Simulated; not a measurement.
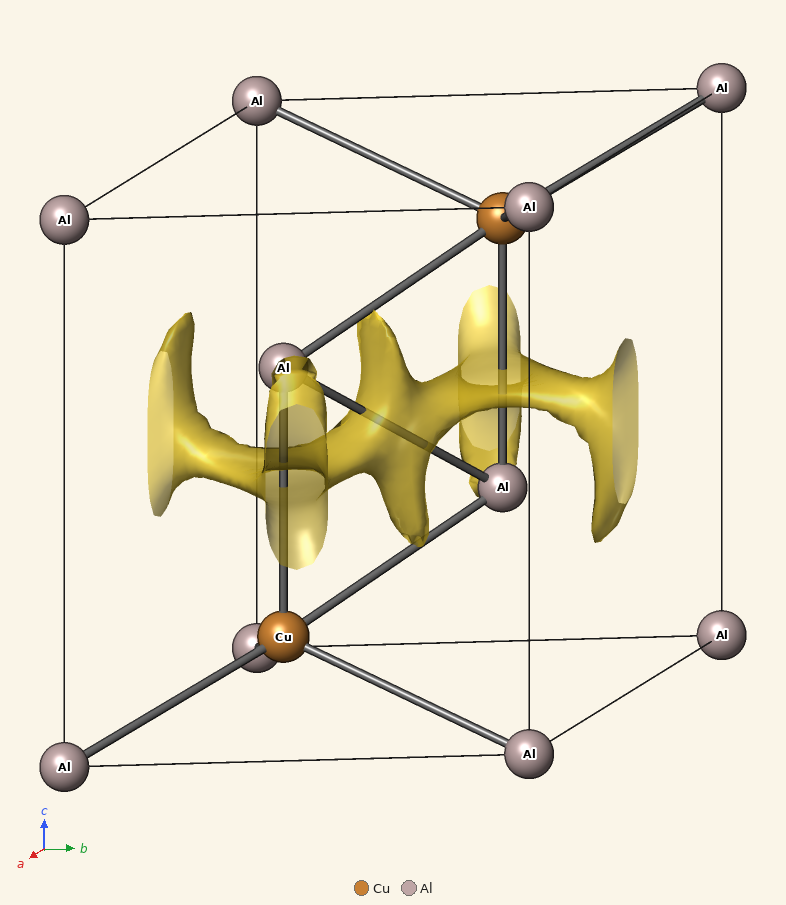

The picture shows: Al₃Cu₂. Isosurface of the ELF at 0.65 (yellow), seen at an oblique angle. Only the valence region is drawn (cores and ρ < 0.01 e/Å³ removed). Sticks mark near contacts.

Space group P-3m1; a structure from a database of computed crystals, not necessarily the ambient phase.

Theory: Kohn-Sham DFT of a periodic cell, PBEsol, built-in PAW.

Core electrons are frozen (PAW), and the valence fields are smoothed inside the atomic spheres.

**What do the ELF domains correspond to?**

The ELF exceeds this value in sheets that run through the cell in two directions, counted in one cell of 5 atoms. Any copies at cell faces, edges or corners count once. Along the contacts the grid gives the following. Al–Cu (2.45 Å): the ELF peaks at about 0.70 between the atoms. Al–Al (2.79 Å): the ELF peaks at about 0.70 between the atoms.

**Does the calculation make it a metal, or give it a gap?**

It has no gap at the Fermi level at this level of theory.

Run time: the PBEsol relaxation behind this (5 atoms in its input) took 3.8 s on 2 threads of Intel Xeon 6975P-C (Granite Rapids), with a peak memory of 0.44 GiB. The host was shared, so the time is rough. The program was a development build.
